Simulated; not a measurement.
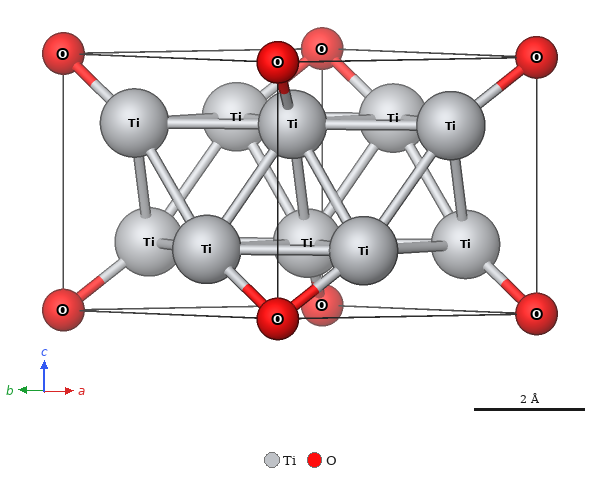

**Figure 1.** The structure as given in the input (ball-and-stick view of the cell of the calculation, seen at an oblique angle). Near neighbours in the crystal (not all of them lie inside the picture): Ti has 1 O at 2.07 Å and 12 Ti at 2.81 to 2.97 Å; O has 6 Ti at 2.07 Å.

# Band-structure calculation, with input and output: Ti₆O

The run: band-structure calculation of Ti₆O (P-31m, 7 atoms in the cell). Method and program: DFT PBEsol, scalar-relativistic, plane waves, PAW, no spin polarisation.

The structure derives from an entry of the Crystallography Open Database. Figures and captions count atoms from 1; the log counts them from 0 in places.

## Output
```
scf.n_extra_bands = 17 over 39 filled bands (N_el = 78.0): the run solves 56 bands
Engine: dft, x86_64-unknown-linux-gnu
Pseudopotentials: kind: paw
Pseudopotential: Ti, paw, valence charge 12, recommended cutoff 420 eV (normal), Ti.paw
Pseudopotential: O, paw, valence charge 6, recommended cutoff 420 eV (normal), O.paw
Functional definition: PBEsol
  exchange = pbesol_x
  correlation = pbesol_c
Crystal: 7 atoms, lattice volume = 103.692 Å³
Basis set: ecut = 420 eV, 2085 PW (Γ), exchange–correlation on 72×72×64 points (8 copies of the dense FFT grid, shifted against one another)
Bands: 56, of which v1, the nominal top of the filled ones, is band 39 counted from 1 (38 counted from 0)
Symmetry: 12 space group operations
Space group: P-31m (ITA 162), of the structure as read, at distance tolerance 4.7e-5 Å
k-points: 131 of 1152
Non-local potential: Ti, projectors of the file, l = 0: 3, l = 1: 2, l = 2: 3, l = 3: 1
Non-local potential: O, projectors of the file, l = 0: 2, l = 1: 2, l = 2: 1
PAW form: soft (Blöchl's): semilocal exchange-correlation on the pseudo side does not see the compensation charge
PAW frozen core: Ti, regenerated for the run's functional, and the local potential with it (the file was generated under x = pbe(κ = 0.804, μ = 0.2195149727645171), c = pbe(β = 0.06672455060314922))
PAW frozen core: O, regenerated for the run's functional, and the local potential with it (the file was generated under x = pbe(κ = 0.804, μ = 0.2195149727645171), c = pbe(β = 0.06672455060314922))
PAW one-centre angular grid: Ti, 590 points (default); XC on 64 Gauss nodes
PAW one-centre angular grid: O, 110 points (default); XC on 64 Gauss nodes
Initial density: superposition of atomic densities (neutral atoms: chi_scale 0, normalization atom), corrected by the library's trained network
Initial wavefunctions: pseudopotential atomic-orbital guess
Functional: x = pbesol(κ = 0.804, μ = 0.12345679012345678), c = pbesol(β = 0.046)
SCF iter   1: F=—  HF=-15407.722984 eV  |F-HF|=—  |Δ(HF+E_count)|=         —  Δρ=9.68e-3  dr2=7.45e-2  ethr=1.77e-3  ⟨swp⟩=4.1  Hψ=26062  notcnv=0
preconditioner: auto → Kerker (q_TF=auto, 2.602 Å⁻¹)  [metal: Δε(μ)=0.010 eV  Ē_g=4.632 eV  σ=0.100 eV  W_gap=0.06  n_scr=26 (ndim 8)  ℏωp=19.3 eV  f_vac=0.000  D(μ)=4.29/eV (n_scr^D=28)]
SCF iter   2: F=—  HF=-15407.702586 eV  |F-HF|=—  |Δ(HF+E_count)|=   2.04e-2  Δρ=3.95e-3  dr2=1.51e-2  ethr=9.55e-5  ⟨swp⟩=2.0  Hψ=11418  notcnv=0  defer=1158
SCF iter   3: F=—  HF=-15407.698756 eV  |F-HF|=—  |Δ(HF+E_count)|=   3.83e-3  Δρ=9.33e-4  dr2=1.46e-3  ethr=1.93e-5  ⟨swp⟩=2.0  Hψ=8028  notcnv=0  defer=1158
SCF iter   4: F=—  HF=-15407.698428 eV  |F-HF|=—  |Δ(HF+E_count)|=   3.28e-4  Δρ=1.71e-4  dr2=6.30e-5  ethr=1.87e-6  ⟨swp⟩=2.0  Hψ=7812  notcnv=0  defer=1158
SCF iter   5: F=—  HF=-15407.698387 eV  |F-HF|=—  |Δ(HF+E_count)|=   4.04e-5  Δρ=4.08e-5  dr2=2.18e-6  ethr=8.08e-8  ⟨swp⟩=2.0  Hψ=8024  notcnv=0  defer=1158
SCF iter   6: F=—  HF=-15407.698387 eV  |F-HF|=—  |Δ(HF+E_count)|=   4.14e-7  Δρ=1.21e-5  dr2=1.84e-7  ethr=2.80e-9  ⟨swp⟩=2.0  Hψ=7867  notcnv=0  defer=1158
SCF iter   7: F=-15407.698387 eV  HF=-15407.698387 eV  |F-HF|=8.01e-9  |Δ(HF+E_count)|=   4.11e-8  Δρ=4.09e-6  dr2=1.22e-8  ethr=1.28e-10  ⟨swp⟩=11.0  Hψ=39960  notcnv=0
SCF 1 converged in 7 iterations: F = -15407.698387 eV  dr2 = 1.22e-8
  greatest PAW one-centre occupation: 0.999 electrons in one spin orbital (limit 2), on the Ti atom at site 5 (counted from 0), in its partial waves of l = 0
NSCF: frozen V_eff on 143 k-points
NSCF: frozen V_eff on 394 k-points
SCF converged after 7 iterations
Free energy (F): -15407.698387 eV
Harris-Foulkes:  -15407.698387 eV  (|F-HF|=8.01e-9)
Internal energy: -15407.675534 eV  (E = F + TS)
E sigma→0 (E₀):  -15407.686960 eV
Entropy (-TS):   -0.022853 eV (-3.265 meV/atom)
Fermi energy:    14.082737 eV
--- Per-component energies (eV) ---
  E_band       = -876.673831
  E_kinetic    = 1815.186836
  E_local      = -5066.156716  (includes V_loc(G=0)·N_el)
  E_nonlocal   = 102.242901
  E_hartree    = 2078.220870
  E_xc         = -656.123764
  E_vxc        = -826.719138  (∫ρ·V_xc dr)
  E_paw        = -6286.844831  (= ΣΔE_a)
  E_vpaw       = -1057.666770  (= ΣTr[D̂ρ^β])
  E_aug_tail   = 0.003051  (compensation charges beyond the density's cutoff)
  E_ewald      = -7395.075475
  E_core_change = 0.871594  (= ΣΔE_core)
  E_smearing   = -0.022853  (= −TS)
  E_closure    = 0.000000  (closes the sum)
  Σ components = -15407.698387   (vs F -15407.698387, Δ=0.00e0)
--- Forces (eV/Å), atoms counted from 1 ---
  atom   1  Ti     0.00001040    -0.00000000     0.00019107
  atom   2  Ti    -0.00000520     0.00000901     0.00019107
  atom   3  Ti    -0.00000520    -0.00000901     0.00019107
  atom   4  Ti     0.00000520    -0.00000901    -0.00019107
  atom   5  Ti    -0.00001040     0.00000000    -0.00019107
  atom   6  Ti     0.00000520     0.00000901    -0.00019107
  atom   7  O      0.00000000    -0.00000000     0.00000000
  max |Σ_I F_I| component: 1.62e-17 eV/Å
--- Stress (GPa, compression-positive) ---
       -0.039793       0.000000      -0.000000
       -0.000000      -0.039793      -0.000000
       -0.000000      -0.000000      -0.005888
  P = ⅓ Tr σ = -0.0285 GPa (-0.285 kbar)
--- Band table (eV; the first three rows and the last of 131) ---
  k-point 0: bands = ["-42.4574", "-42.3120", "-42.2945", "-42.2945", "-42.2890", "-42.2890", "-19.2971", "-18.9959", "-18.8869", "-18.8521", "-18.8521", "-18.8209", "-18.8209", "-18.7556", "-18.7548", "-18.7548", "-18.6729", "-18.6729", "-18.6556", "-18.4980", "-18.4980", "-18.4374", "-18.3991", "-18.3991", "-6.5726", "6.8857", "7.0214", "7.0214", "8.6662", "12.2128", "12.4647", "12.4799", "12.6686", "12.6686", "12.9170", "13.0967", "13.0967", "14.0762", "14.2555", "14.2555", "14.7521", "14.7521", "14.9518", "15.2597", "15.2597", "15.6117", "15.7580", "15.7580", "16.0330", "16.0330", "16.7510", "17.2004", "17.2004", "17.2102", "17.2102", "17.4198"]
  k-point 1: bands = ["-42.4523", "-42.3173", "-42.2942", "-42.2942", "-42.2892", "-42.2892", "-19.2711", "-18.9832", "-18.9103", "-18.9103", "-18.8788", "-18.8421", "-18.8421", "-18.7692", "-18.7134", "-18.7134", "-18.6640", "-18.6338", "-18.6338", "-18.4945", "-18.4945", "-18.4660", "-18.4023", "-18.4023", "-6.5675", "6.8381", "7.0088", "7.0088", "8.8304", "12.1073", "12.5272", "12.5672", "12.7104", "12.7104", "12.9364", "13.1489", "13.1489", "13.9847", "14.2006", "14.2006", "14.6801", "14.6801", "14.8969", "15.1929", "15.1929", "15.5932", "15.8287", "15.8287", "16.1025", "16.1025", "16.6371", "17.1913", "17.2073", "17.2073", "17.2535", "17.2535"]
  k-point 2: bands = ["-42.4377", "-42.3322", "-42.2936", "-42.2936", "-42.2897", "-42.2897", "-19.1984", "-18.9790", "-18.9790", "-18.9461", "-18.8972", "-18.8972", "-18.8562", "-18.8093", "-18.6874", "-18.6462", "-18.6462", "-18.5751", "-18.5751", "-18.5445", "-18.4845", "-18.4845", "-18.4110", "-18.4110", "-6.5550", "6.7402", "6.9783", "6.9783", "9.2704", "11.8345", "12.6488", "12.7385", "12.8190", "12.8190", "12.9861", "13.2931", "13.2931", "13.7999", "14.0610", "14.0610", "14.5376", "14.5376", "14.7592", "15.0050", "15.0050", "15.5614", "16.0168", "16.0168", "16.2704", "16.2704", "16.3366", "16.6986", "17.2373", "17.2373", "17.3024", "17.3024"]
  k-point 130: bands = ["-42.3686", "-42.3582", "-42.3582", "-42.2867", "-42.2829", "-42.2829", "-19.1937", "-18.9795", "-18.9795", "-18.8919", "-18.8846", "-18.8846", "-18.8104", "-18.7801", "-18.7801", "-18.6204", "-18.6204", "-18.5973", "-18.5459", "-18.5459", "-18.5458", "-18.4607", "-18.4607", "-18.4480", "-6.5426", "6.8516", "6.8516", "7.0064", "11.0488", "11.0488", "11.6300", "12.3736", "12.3736", "12.5275", "12.7552", "12.7552", "13.0937", "13.8194", "13.8194", "14.6885", "14.8033", "14.8033", "14.9348", "14.9355", "14.9355", "15.9848", "15.9848", "16.2228", "16.7502", "16.7502", "16.8036", "16.8036", "16.8476", "16.9657", "17.1614", "17.4239"]
--- Löwdin populations: 7 sites ---
  site symbol       q [e]
     0     Ti     11.7585
     1     Ti     11.7585
     2     Ti     11.7585
     3     Ti     11.7585
     4     Ti     11.7585
     5     Ti     11.7585
     6      O      6.6238
  spilling = 0.010575 (of n_electrons = 78.000000)
--- Bader charges: 7 sites ---
  site symbol  charge [e]  shift [e]
     0     Ti      0.2452     0.0001
     1     Ti      0.2452     0.0001
     2     Ti      0.2450     0.0001
     3     Ti      0.2452     0.0001
     4     Ti      0.2451     0.0001
     5     Ti      0.2451     0.0001
     6      O     -1.4708     0.0004
  estimated error of the sums over rays = 5.7e-4 e
```

## File bader_charges.tsv
```
# site	symbol	x_ang	y_ang	z_ang	partial_charge_e	electrons	volume_ang3	relative_density_drop	shared_charge_e	partial_wave_shift_e
# quadrature_error_electrons = 5.7e-4
0	Ti	1.6740	0.0000	1.2171	0.24523	21.75477	15.69	-	0.24523	0.00007
1	Ti	-0.8370	1.4497	1.2171	0.24515	21.75485	15.69	-	0.24515	0.00007
2	Ti	1.6892	2.9258	1.2171	0.24498	21.75502	15.70	-	0.24498	0.00007
3	Ti	-1.6892	2.9258	3.4734	0.24519	21.75481	15.69	-	0.24519	0.00007
4	Ti	3.3784	0.0000	3.4734	0.24513	21.75487	15.69	-	0.24513	0.00007
5	Ti	0.8370	1.4497	3.4734	0.24512	21.75488	15.69	-	0.24512	0.00007
6	O	0.0000	0.0000	0.0000	-1.47081	9.47081	9.53	-	-1.47081	0.00042
```

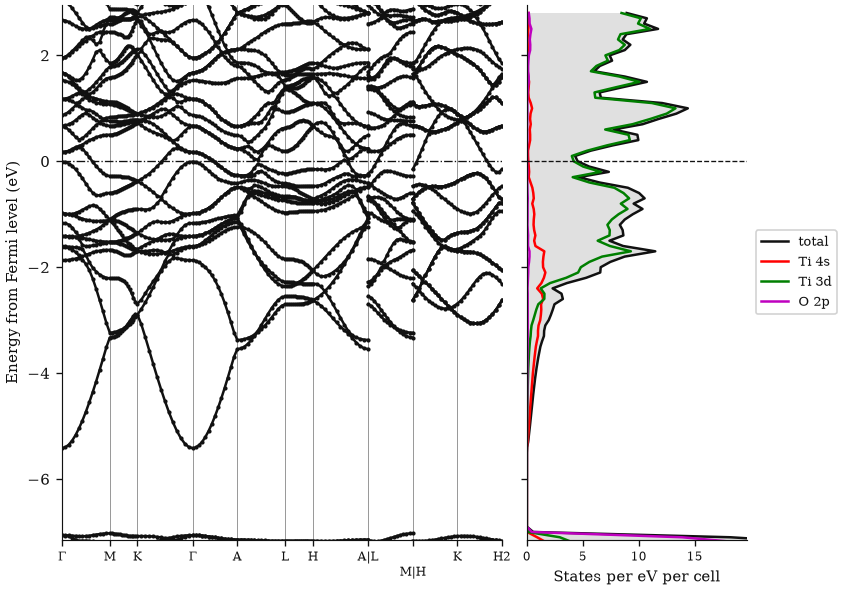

**Figure 2.** Band structure along Γ–M–K–Γ–A–L–H–A|L–M|H–K–H2 and density of states (projected on Löwdin-orthogonalised atomic shells), with energies from the Fermi level. Bands cross the Fermi level: a metal at this level of theory.

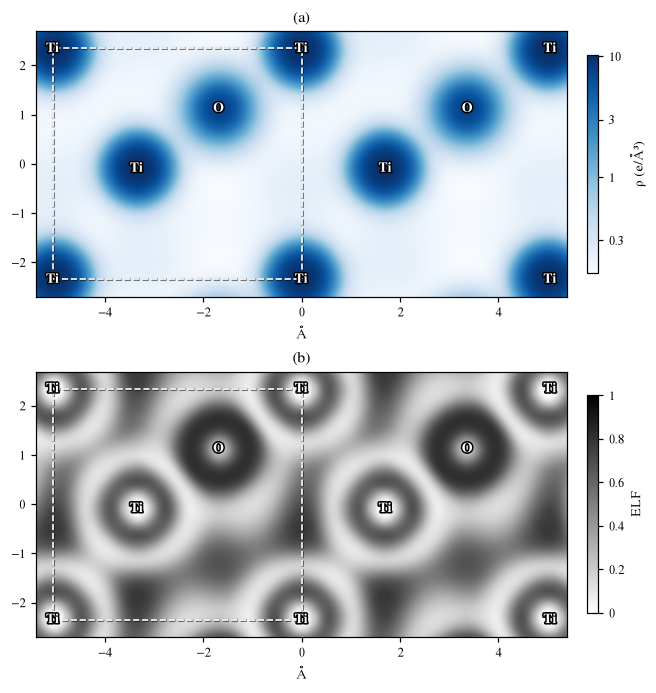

**Figure 3.** (a) valence charge density (pseudo); (b) electron localisation function on the (010) plane of the conventional cell. Atoms in the plane: Ti and O. Ti–O (2.07 Å): ρ is about 0.5 e/Å³ halfway; the ELF is about 0.10 at the midpoint (no shared pair; the contact is polar). Ti–Ti (2.83 Å): ρ is about 0.2 e/Å³ halfway; the ELF is about 0.20 at the midpoint; no localised pair between them. Ti–Ti (2.97 Å): ρ at the midpoint is about 0.18 e/Å³; the ELF is about 0.30 at the midpoint (no localised pair between them). Away from the nuclei the density in this plane falls to 0.16 e/Å³ at its lowest.The strong features right at Ti lie inside the PAW spheres (semicore, d or f shells) and say nothing about bonding. In a PAW calculation such maps are meaningful between the atoms, not at the nuclei.

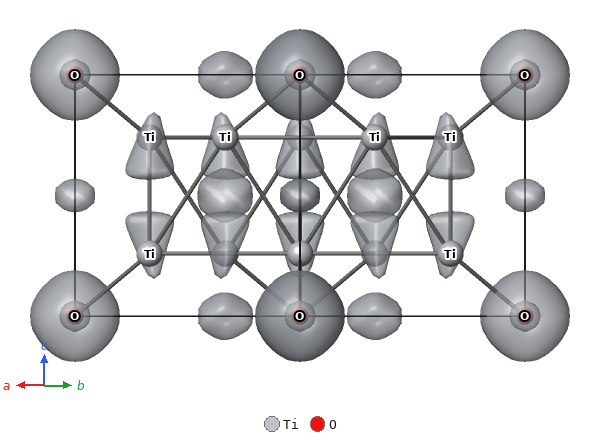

**Figure 4.** Isosurface of the electron localisation function at 0.6 (grey), seen along [110]. Only the valence region is drawn (cores and ρ < 0.01 e/Å³ removed). Sticks mark near contacts. The outline is the cell set on symmetry axes. Values along some short contacts: Ti–O (2.07 Å): the ELF is about 0.15 at the midpoint (a polar contact without a shared pair, in a metal). Ti–Ti (2.81 Å): the ELF is about 0.25 at the midpoint (no localised pair between them).

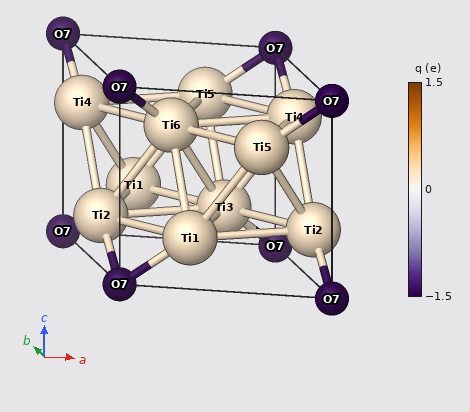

**Figure 5.** Bader charges, as the colour of each atom (ball-and-stick view of the cell of the calculation, seen slightly off an axis; atoms are numbered from 1 in the order of the input). By element: Ti +0.24 to +0.25 and O −1.47 e.

This output came from the following input.

## Input
```yaml
crystal:
  lattice:
    - [5.0524250412, 0.0, 0.0]
    - [-2.5262125206, 4.3755284364, 0.0]
    - [0.0, 0.0, 4.690454422]
  atoms:
    - { symbol: Ti, position: [0.3313261789, 0.0, 0.2594789716] }
    - { symbol: Ti, position: [0.0, 0.3313261789, 0.2594789716] }
    - { symbol: Ti, position: [0.6686738211, 0.6686738211, 0.2594789716] }
    - { symbol: Ti, position: [0.0, 0.6686738211, 0.7405210284] }
    - { symbol: Ti, position: [0.6686738211, 0.0, 0.7405210284] }
    - { symbol: Ti, position: [0.3313261789, 0.3313261789, 0.7405210284] }
    - { symbol: O, position: [0.0, 0.0, 0.0] }
basis:
  ecutwfc: 420
kpoints:
  mp_grid: { grid: [12, 12, 8] }
  band_path:
    path:
      - [[0.0, 0.0, 0.0], [0.5, 0.0, 0.0], [0.33333333, 0.33333333, 0.0], [0.0, 0.0, 0.0], [0.0, 0.0, 0.5], [0.5, 0.0, 0.5], [0.33333333, 0.33333333, 0.5], [0.0, 0.0, 0.5]]
      - [[0.5, 0.0, 0.5], [0.5, 0.0, 0.0]]
      - [[0.33333333, 0.33333333, 0.5], [0.33333333, 0.33333333, 0.0], [0.33333333, 0.33333333, -0.5]]
    npoints: 14
hamiltonian:
  xc: pbesol
scf:
  occupations: { method: gaussian, width: 0.1 }
  n_extra_bands: 17
output:
  forces: true
  stress: true
  eigenvalues: true
  populations: true
  dos: { projected: true, de: 0.02, nscf_kmesh: { grid: [18, 18, 12] } }
  bader: true
  write_density: true
  write_potential: true
  elf: true
  volumetric_format: npy
```

Launch command:
```bash
dft run input.yaml --threads 2 --pin off --max-ram 5120MiB --backend cpu --events-out ev --progress --plain --runs-dir out
```

## Key numbers

```tsv
quantity	value
outcome	converged
space group (tolerance 0.01 Å)	P-31m (162)
electrons treated	78
free energy	−15407.6984 eV
Fermi energy	14.083 eV
gap on the k-point mesh	none (metallic)
pressure	−0.03 GPa
largest force (length of the vector)	under 0.001 eV/Å
hardware	2 threads of Intel Xeon @ 2.50GHz (Skylake/Cascade Lake), 189 GiB of memory available, shared host
wall time	4 min (CPU time 8 min)
peak memory	1.4 GiB
```
